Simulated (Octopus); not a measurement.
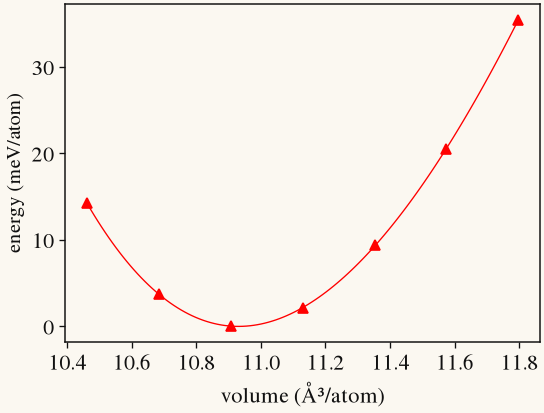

Computed with Octopus 16.4: DFT on a real-space grid with pseudopotentials, no spin polarisation; energies at scaled volumes of the given cell, shape and fractions fixed, counted from the fit's minimum, third-order Birch-Murnaghan fit. Level: PBEsol.

```tsv
setting	value
k mesh	9×9×9
occupations	Fermi–Dirac
smearing width	0.05 eV
potentials	pseudodojo_pbesol
program settings	grid points 25,25,25
```

Cell as given: a = 2.813 Å, b = 2.813 Å, c = 2.813 Å, α = 90.00°, β = 90.00°, γ = 90.00°; 2 atoms.

Figure. Energy against volume for BePd, space group Pm-3m (No. 221).

A third-order Birch–Murnaghan fit gives V0 = 10.93 Å³/atom, B0 = 202 GPa. The energy is 14.25 meV/atom at volume 10.46 Å³/atom and 35.43 meV/atom at 11.80 Å³/atom; the lowest computed point is at volume 10.91 Å³/atom (0.06 meV/atom), and no other minimum shows.

Run times: 8 timed runs behind this (PBEsol equation of state; inputs of 2 atoms) took 2.8 to 21 min of wall time each (median 3 min), on one thread of Arm Neoverse V1. The hosts were shared with other jobs.
